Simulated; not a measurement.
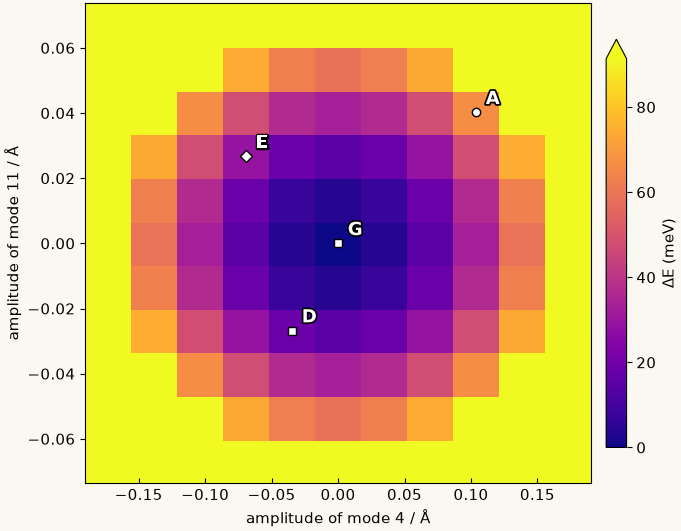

HfS2 (P-3m1, No. 164; 6 atoms in the cell). The energy is mapped over two normal modes frozen in (zone-centre modes of the 6-atom cell of this scan, which folds in the wave vector (0, 1/2, 1/2) of the primitive cell). Coordinates scanned: (1) amplitude of mode 4 (64 cm⁻¹), largest displacement; (2) amplitude of mode 11 (266 cm⁻¹), largest displacement. Nothing is relaxed (the cell and all other modes fixed). Grid: 11 × 11 points; 61 points were computed and 60 follow by symmetry. Points are written as (first, second). Energies: meV per cell, counted from the lowest grid point. All numbers below come from an electronic-structure code, DFT LDA+D3(BJ), scalar-relativistic, plane waves, PAW. Settings: cutoff 420 eV, k-mesh 10×10×10, gaussian smearing 0.03 eV, no spin polarisation.

The picture shows one coloured cell a grid point, one colour for all values above the top of the scale, lettered points.

Question: Is E the lowest point of the computed grid?

Answer: No. E lies 29 meV above the lowest grid point, which is at (0.000 Å, 0.000 Å).

Question: Rank the lettered points by energy, lowest first.

Answer: G (0 meV), D (18 meV), E (29 meV), A (67 meV).

Question: What kind of point is each of A, D, E, G: minimum, saddle, maximum or slope?

Answer: A: on a slope; D: on a slope; E: on a slope; G: minimum. (In these two coordinates alone; a stationary point may lie a little off the grid point.)

Time and hardware: the run behind this (6 atoms in its input) took 13 min on 2 threads of AMD EPYC 9R45 (Zen 5). Command: `dft run input.yaml --threads 2 --pin off --max-ram 4096MiB --backend cpu --events-out ev --progress --plain --runs-dir out`. The host was shared, so the time is rough. The program was a development build.
